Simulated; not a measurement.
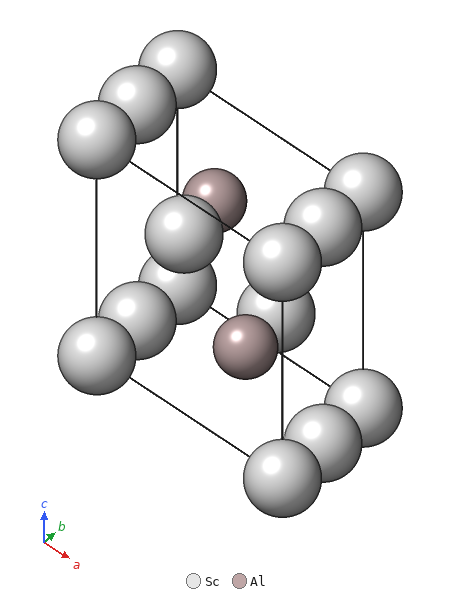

View slightly off an axis, drawn as a spheres-only model. Thin lines show the conventional unit cell, with boundary atoms drawn in all their periodic places.

Question: What composition does the cell have?

Answer: Sc$_{2}$Al. The cell holds 4 Sc, 2 Al, counting shared atoms by their share.

Question: What are the crystal system and the lattice centring?

Answer: Primitive monoclinic.

Question: Which space group does it belong to?

Answer: P2_1/m (No. 11), with Sc on 2a, Sc on 2e and Al on 2e.

The structure was taken from a structure listed in the Materials Project. The cell was then strained or its atoms displaced on purpose. It was the input of a calculation with the program.

The PBEsol single point behind this (6 atoms in its input) needed 44 s of wall time on 2 threads of Intel Xeon Platinum 8259CL (Skylake/Cascade Lake), with a peak memory of 1.2 GiB. The host was shared, and the program was a development build.
